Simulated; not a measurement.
# Sn (Fd-3m): equation of state

Aim: energy against volume of Sn in PBEsol, for its equilibrium volume and stiffness.

All numbers are computed with an electronic-structure code; they aren't measurements. Logs are shortened: lines on timing, memory, paths and dates and some standing lists are left out, and cuts for length are marked.

### 1 The structure

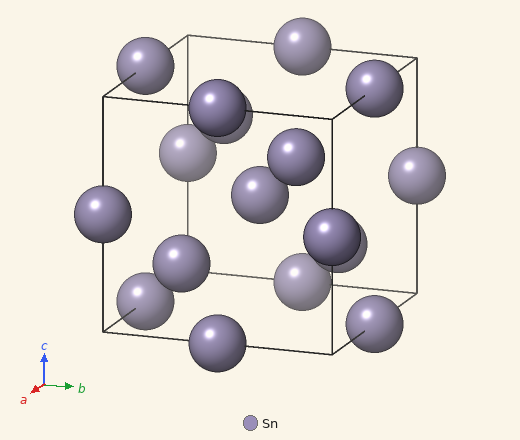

The structure, seen slightly off an axis (tin purple).

This isn't the form of Sn at room conditions, which is tetragonal (white tin).

### 2 Single point, PBEsol, 31.77 Å³/atom (volume scaled by 0.94)

input.yaml

```yaml
crystal:
  lattice:
    - [0.0, 3.1673376916, 3.1673376916]
    - [3.1673376916, 0.0, 3.1673376916]
    - [3.1673376916, 3.1673376916, 0.0]
  atoms:
    - { symbol: Sn, position: [0.75, 0.75, 0.75] }
    - { symbol: Sn, position: [0.5, 0.5, 0.5] }
hamiltonian:
  xc: pbesol
  pseudopotentials: { kind: paw }
kpoints:
  mp_grid: { grid: [7, 7, 7] }
scf:
  occupations: { method: fermi_dirac, width: 0.05 }
output:
  forces: true
  stress: true
  eigenvalues: true
```

Potentials or basis: built-in PAW.

The run is started by

```
$ dft run input.yaml --threads 2 --pin off --max-ram 5632MiB --backend cpu --events-out ev --progress --plain --runs-dir out
```

Output:

```text
Warning: RAYON_NUM_THREADS=2 ignored (pool sized by the plan → 2); use --threads N
Engine: dft, aarch64-unknown-linux-gnu
Pseudopotentials: kind: paw
Pseudopotential: Sn, paw, valence charge 14, recommended cutoff 420 eV (normal), Sn.paw
Functional definition: PBEsol
  exchange = pbesol_x
  correlation = pbesol_c
Crystal: 2 atoms, lattice volume = 63.550 Å³
Basis set: ecut = 420 eV, 1243 PW (Γ), exchange–correlation on 60×60×60 points (8 copies of the dense FFT grid, shifted against one another)
Bands: 18, of which v1, the nominal top of the filled ones, is band 14 counted from 1 (13 counted from 0)
Symmetry: 48 space group operations
Space group: Fd-3m (ITA 227), of the structure as read, at distance tolerance 4.0e-5 Å
k-points: 20 of 343
Non-local potential: Sn, projectors of the file, l = 0: 2, l = 1: 2, l = 2: 2, l = 3: 2
PAW form: soft (Blöchl's): semilocal exchange-correlation on the pseudo side does not see the compensation charge
PAW frozen core: Sn, regenerated for the run's functional, and the local potential with it (the file was generated under x = pbe(κ = 0.804, μ = 0.2195149727645171), c = pbe(β = 0.06672455060314922))
PAW one-centre angular grid: Sn, 590 points (default); XC on 64 Gauss nodes
Initial density: superposition of atomic densities (neutral atoms: chi_scale 0, normalization atom), corrected by the library's trained network
Initial wavefunctions: pseudopotential atomic-orbital guess
Functional: x = pbesol(κ = 0.804, μ = 0.12345679012345678), c = pbesol(β = 0.046)
SCF iter   1: F=—  HF=-11899.401015 eV  |F-HF|=—  |Δ(HF+E_count)|=         —  Δρ=2.46e-3  dr2=2.49e-3  ethr=1.77e-3  ⟨swp⟩=6.0  Hψ=2004  notcnv=0
preconditioner: auto → none  [insulator: Δε(μ)=0.250 eV  Ē_g=20.304 eV  σ=0.050 eV  W_gap=0.71  n_scr=14 (ndim 8)  ℏωp=24.6 eV  f_vac=0.074  D(μ)=0.19/eV (n_scr^D=0)  ε∞_Penn≈2.5]
SCF iter   2: F=—  HF=-11899.398758 eV  |F-HF|=—  |Δ(HF+E_count)|=   2.26e-3  Δρ=8.38e-4  dr2=2.13e-4  ethr=8.90e-6  ⟨swp⟩=2.5  Hψ=838  notcnv=0
SCF iter   3: F=—  HF=-11899.398875 eV  |F-HF|=—  |Δ(HF+E_count)|=   1.17e-4  Δρ=1.80e-4  dr2=1.42e-5  ethr=7.61e-7  ⟨swp⟩=2.0  Hψ=639  notcnv=0
SCF iter   4: F=—  HF=-11899.398899 eV  |F-HF|=—  |Δ(HF+E_count)|=   2.37e-5  Δρ=8.68e-5  dr2=3.22e-6  ethr=5.07e-8  ⟨swp⟩=2.0  Hψ=644  notcnv=0
iter 5 did not close the SCF: its close was put off for the readings that it lacked (scf_convergence_deferred on its scf_iter line)
SCF iter   5: F=-11899.398898 eV  HF=-11899.398898 eV  |F-HF|=2.32e-8  |Δ(HF+E_count)|=   1.48e-6  Δρ=8.26e-6  dr2=3.57e-8  ethr=1.15e-8  ⟨swp⟩=2.0  Hψ=638  notcnv=0
SCF iter   6: F=-11899.398898 eV  HF=-11899.398898 eV  |F-HF|=8.39e-10  |Δ(HF+E_count)|=   7.33e-9  Δρ=1.23e-6  dr2=7.79e-10  ethr=1.28e-10  ⟨swp⟩=3.1  Hψ=1421  notcnv=0
SCF 1 converged in 6 iterations: F = -11899.398898 eV  dr2 = 7.79e-10
SCF converged after 6 iterations
Free energy (F): -11899.398898 eV
Harris-Foulkes:  -11899.398898 eV  (|F-HF|=8.39e-10)
Internal energy: -11899.397304 eV  (E = F + TS)
E sigma→0 (E₀):  -11899.398101 eV
Entropy (-TS):   -0.001594 eV (-0.797 meV/atom)
Fermi energy:    8.674101 eV
--- Per-component energies (eV) ---
  E_band       = -228.520082
  E_kinetic    = 377.872709
  E_local      = -2214.195505  (includes V_loc(G=0)·N_el)
  E_nonlocal   = -60.046338
  E_hartree    = 1288.721448
  E_xc         = -758.458240
  E_vxc        = -194.179003  (∫ρ·V_xc dr)
  E_paw        = -8133.844707  (= ΣΔE_a)
  E_vpaw       = -715.412944  (= ΣTr[D̂ρ^β])
  E_aug_tail   = -0.000001  (compensation charges beyond the density's cutoff)
  E_ewald      = -2400.016350
  E_core_change = 0.569680  (= ΣΔE_core)
  E_smearing   = -0.001594  (= −TS)
  E_closure    = -0.000000  (closes the sum)
  Σ components = -11899.398898   (vs F -11899.398898, Δ=0.00e0)
--- Forces (eV/Å), atoms counted from 1 ---
  atom   1  Sn    -0.00000000     0.00000000     0.00000000
  atom   2  Sn    -0.00000000     0.00000000     0.00000000
  max |Σ_I F_I| component: 4.16e-17 eV/Å
--- Stress (GPa, compression-positive) ---
        5.055180       0.000000      -0.000000
        0.000000       5.055180      -0.000000
       -0.000000      -0.000000       5.055180
  P = ⅓ Tr σ = 5.0552 GPa (50.552 kbar)
--- Band table (eV; the first three rows and the last of 20) ---
  k-point 0: bands = ["-13.1514", "-13.1514", "-13.1514", "-13.0797", "-13.0797", "-12.7034", "-12.7034", "-12.7034", "-12.6841", "-12.6841", "-2.5026", "8.4597", "8.7259", "8.7259", "8.7259", "10.7904", "10.7904", "10.7904"]
  k-point 1: bands = ["-13.1676", "-13.1676", "-13.1458", "-13.0563", "-13.0563", "-12.7310", "-12.7310", "-12.7110", "-12.6608", "-12.6608", "-2.2900", "6.2477", "8.3309", "8.3309", "9.3953", "11.2853", "11.2853", "11.8408"]
  k-point 2: bands = ["-13.1863", "-13.1863", "-13.1327", "-13.0235", "-13.0235", "-12.7579", "-12.7579", "-12.7285", "-12.6413", "-12.6413", "-1.6828", "3.9698", "7.7665", "7.7665", "9.0156", "11.8318", "11.8318", "13.9163"]
  k-point 19: bands = ["-13.2404", "-13.2247", "-13.0233", "-12.9398", "-12.9148", "-12.8745", "-12.8675", "-12.8026", "-12.5958", "-12.5806", "0.4396", "1.3885", "4.9419", "5.8396", "10.8579", "12.7324", "13.2356", "13.2852"]
```

Run time: 0.88 s. Hardware: 2 threads of Arm Neoverse V1, shared host; peak memory 0.3 GiB.

Results:

| Property | Result |
| --- | --- |
| Free energy | -11899.3989 eV |
| Pressure | 5.1 GPa |
| Band gap on the k mesh | none (metal or under the smearing width) |

### 3 Single point, PBEsol, 32.45 Å³/atom (volume scaled by 0.96)

input.yaml, as its differences from that of step 2:

```diff
@@ -2,5 +2,5 @@
   lattice:
-    - [0.0, 3.1673376916, 3.1673376916]
-    - [3.1673376916, 0.0, 3.1673376916]
-    - [3.1673376916, 3.1673376916, 0.0]
+    - [0.0, 3.1896436215, 3.1896436215]
+    - [3.1896436215, 0.0, 3.1896436215]
+    - [3.1896436215, 3.1896436215, 0.0]
   atoms:
@@ -19 +19,5 @@
   eigenvalues: true
+  write_density: true
+  write_potential: true
+  elf: true
+  volumetric_format: npy
```

Potentials or basis: built-in PAW.

The run is started by

```
$ dft run input.yaml --threads 2 --pin off --max-ram 5632MiB --backend cpu --events-out ev --progress --plain --runs-dir out
```

It took 1.1 s on 2 threads of Arm Neoverse V1, shared host; peak memory 0.31 GiB.

The run converged. Its results:

```
Free energy            : -11899.4360 eV
Pressure               : 3.8 GPa
Band gap on the k mesh : none (metal or under the smearing width)
```

### 4 Single point, PBEsol, 33.13 Å³/atom (volume scaled by 0.98)

input.yaml, as its differences from that of step 3:

```diff
@@ -2,5 +2,5 @@
   lattice:
-    - [0.0, 3.1896436215, 3.1896436215]
-    - [3.1896436215, 0.0, 3.1896436215]
-    - [3.1896436215, 3.1896436215, 0.0]
+    - [0.0, 3.2116418589, 3.2116418589]
+    - [3.2116418589, 0.0, 3.2116418589]
+    - [3.2116418589, 3.2116418589, 0.0]
   atoms:
```

The run is started by

```
$ dft run input.yaml --threads 2 --pin off --max-ram 5632MiB --backend cpu --events-out ev --progress --plain --runs-dir out
```

Run time: 1.2 s. Hardware: 2 threads of Arm Neoverse V1, shared host; peak memory 0.31 GiB.

Results (log left out):

* Free energy: -11899.4626 eV
* Pressure: 2.6 GPa
* Band gap on the k mesh: none (metal or under the smearing width)

### 5 Single point, PBEsol, 33.80 Å³/atom

input.yaml

```yaml
crystal:
  lattice:
    - [0.0, 3.2333428, 3.2333428]
    - [3.2333428, 0.0, 3.2333428]
    - [3.2333428, 3.2333428, 0.0]
  atoms:
    - { symbol: Sn, position: [0.75, 0.75, 0.75] }
    - { symbol: Sn, position: [0.5, 0.5, 0.5] }
hamiltonian:
  xc: pbesol
  pseudopotentials: { kind: paw }
kpoints:
  mp_grid: { grid: [7, 7, 7] }
scf:
  occupations: { method: fermi_dirac, width: 0.05 }
output:
  forces: true
  stress: true
  eigenvalues: true
```

The run is started by

```
$ dft run input.yaml --threads 2 --pin off --max-ram 5632MiB --backend cpu --events-out ev --progress --plain --runs-dir out
```

Run time: 0.92 s. Hardware: 2 threads of Arm Neoverse V1, shared host; peak memory 0.31 GiB.

The run converged. Its results:

```yaml
Free_energy: -11899.4800 eV
Pressure: 1.5 GPa
Band_gap_on_the_k_mesh: none (metal or under the smearing width)
```

### 6 Single point, PBEsol, 34.48 Å³/atom (volume scaled by 1.02)

input.yaml, as its differences from that of step 5:

```diff
@@ -2,5 +2,5 @@
   lattice:
-    - [0.0, 3.2333428, 3.2333428]
-    - [3.2333428, 0.0, 3.2333428]
-    - [3.2333428, 3.2333428, 0.0]
+    - [0.0, 3.2547562903, 3.2547562903]
+    - [3.2547562903, 0.0, 3.2547562903]
+    - [3.2547562903, 3.2547562903, 0.0]
   atoms:
```

Potentials or basis: built-in PAW.

The run is started by

```
$ dft run input.yaml --threads 2 --pin off --max-ram 5632MiB --backend cpu --events-out ev --progress --plain --runs-dir out
```

Wall time 1 s (2 threads of Arm Neoverse V1, shared host); peak memory 0.31 GiB.

Results (log left out):

| Quantity | Value |
| --- | --- |
| Free energy | -11899.4891 eV |
| Pressure | 0.6 GPa |
| Band gap on the k mesh | none (metal or under the smearing width) |

### 7 Single point, PBEsol, 35.16 Å³/atom (volume scaled by 1.04)

input.yaml, as its differences from that of step 6:

```diff
@@ -2,5 +2,5 @@
   lattice:
-    - [0.0, 3.2547562903, 3.2547562903]
-    - [3.2547562903, 0.0, 3.2547562903]
-    - [3.2547562903, 3.2547562903, 0.0]
+    - [0.0, 3.2758916636, 3.2758916636]
+    - [3.2758916636, 0.0, 3.2758916636]
+    - [3.2758916636, 3.2758916636, 0.0]
   atoms:
```

The run is started by

```
$ dft run input.yaml --threads 2 --pin off --max-ram 5632MiB --backend cpu --events-out ev --progress --plain --runs-dir out
```

It took 1 s on 2 threads of Arm Neoverse V1, shared host; peak memory 0.31 GiB.

Results (log left out):

| Property | Result |
| --- | --- |
| Free energy | -11899.4908 eV |
| Pressure | -0.2 GPa |
| Band gap on the k mesh | none (metal or under the smearing width) |

### 8 Single point, PBEsol, 35.83 Å³/atom (volume scaled by 1.06)

input.yaml, as its differences from that of step 7:

```diff
@@ -2,5 +2,5 @@
   lattice:
-    - [0.0, 3.2758916636, 3.2758916636]
-    - [3.2758916636, 0.0, 3.2758916636]
-    - [3.2758916636, 3.2758916636, 0.0]
+    - [0.0, 3.2967577782, 3.2967577782]
+    - [3.2967577782, 0.0, 3.2967577782]
+    - [3.2967577782, 3.2967577782, 0.0]
   atoms:
```

The run is started by

```
$ dft run input.yaml --threads 2 --pin off --max-ram 5632MiB --backend cpu --events-out ev --progress --plain --runs-dir out
```

Run time: 1 s. Hardware: 2 threads of Arm Neoverse V1, shared host; peak memory 0.31 GiB.

It converged, with:

- Free energy: -11899.4861 eV
- Pressure: -0.9 GPa
- Band gap on the k mesh: none (metal or under the smearing width)

### 9 Equation of state, PBEsol

Potentials or basis: built-in PAW.

This step only gathers the single runs of the series.

Results:

| Quantity | Value |
| --- | --- |
| Equilibrium volume | 34.99 Å³/atom |
| Bulk modulus | 41 GPa |
| Pressure derivative of the bulk modulus | 5.0 |

Energy against volume, from the lowest point:
| volume (Å³/atom) | energy (meV/atom) |
| --- | --- |
| 31.775 | 45.97 |
| 32.451 | 27.43 |
| 33.127 | 14.10 |
| 33.803 | 5.41 |
| 34.479 | 0.86 |
| 35.155 | 0.00 |
| 35.831 | 2.38 |

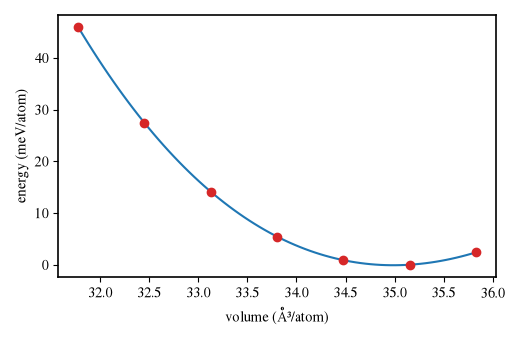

The points and the Birch-Murnaghan fit.
